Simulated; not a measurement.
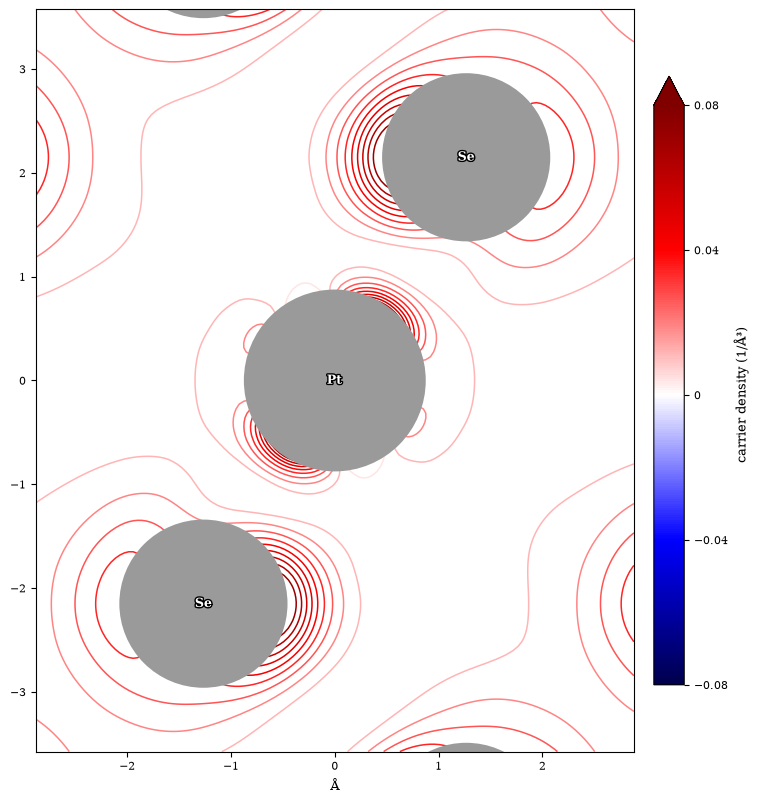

PtSe$_{2}$. Where the extra electron sits when 0.1 electron is added to the 3-atom cell of the calculation (uniform compensating background, atoms fixed); the change of density for each carrier, counted positive where the carrier is: a map on the (110) plane of the conventional cell, with grey discs over the atomic cores. Cores are masked to 0.9 Å (Pt) and 0.8 Å (Se).

Space group P-3m1; not relaxed (largest force 0.6 eV/Å); the calculation finds a residual pressure of about 7 GPa at this fixed cell.

Theory: DFT PBE, scalar-relativistic, plane waves, PAW.

The plotted fields are those of the smooth pseudo-waves, so they aren't physical inside the PAW spheres.

The calculation's input:

```
crystal:
  lattice:
    - [3.724, 0.0, 0.0]
    - [-1.862, 3.2250786037, 0.0]
    - [0.0, 0.0, 5.062]
  atoms:
    - { symbol: Pt, position: [0.0, 0.0, 0.0] }
    - { symbol: Se, position: [0.3333333333, 0.6666666667, 0.25] }
    - { symbol: Se, position: [0.6666666667, 0.3333333333, 0.75] }
total_charge: -0.1
basis:
  ecutwfc: 420
  fft_grid_basis: typed
kpoints:
  mp_grid: { grid: [9, 9, 6] }
hamiltonian:
  xc: pbe
scf:
  occupations: { method: gaussian, width: 0.05 }
output:
  forces: true
  stress: true
  eigenvalues: true
  bader: true
  write_density: true
  volumetric_format: npy
```

Command:

```sh
dft run input.yaml --threads 1 --pin off --max-ram 2560MiB --backend cpu --events-out ev --progress --plain --runs-dir out
```

The picture shows the conventional cell (a = 3.72 Å, b = 3.72 Å, c = 5.06 Å, α = 90.00°, β = 90.00°, γ = 120.00°).

Q: Describe the change of density.

A: Summed over atomic cells sized by the Bader volumes, the added electron divides as Se about 75 % and Pt about 25 %; these cells fill 30 % (Pt) and 70 % (Se) of the volume, so no element is strongly preferred.
Over the whole cell, outside the cores, it is densest 0.9 Å from a selenium nucleus.
The counter-flow of charge adds up to under 0.1 e for each carrier.
These are shares of the net change, screening included; the states that take the carrier can be more concentrated.

Cost: of two timed runs behind this (inputs of 3 atoms), the shorter took 23 s of wall time and the longer 24 s, on one thread of Intel Xeon 6975P-C (Granite Rapids). The hosts were shared, so the times are rough. The program was a development build.
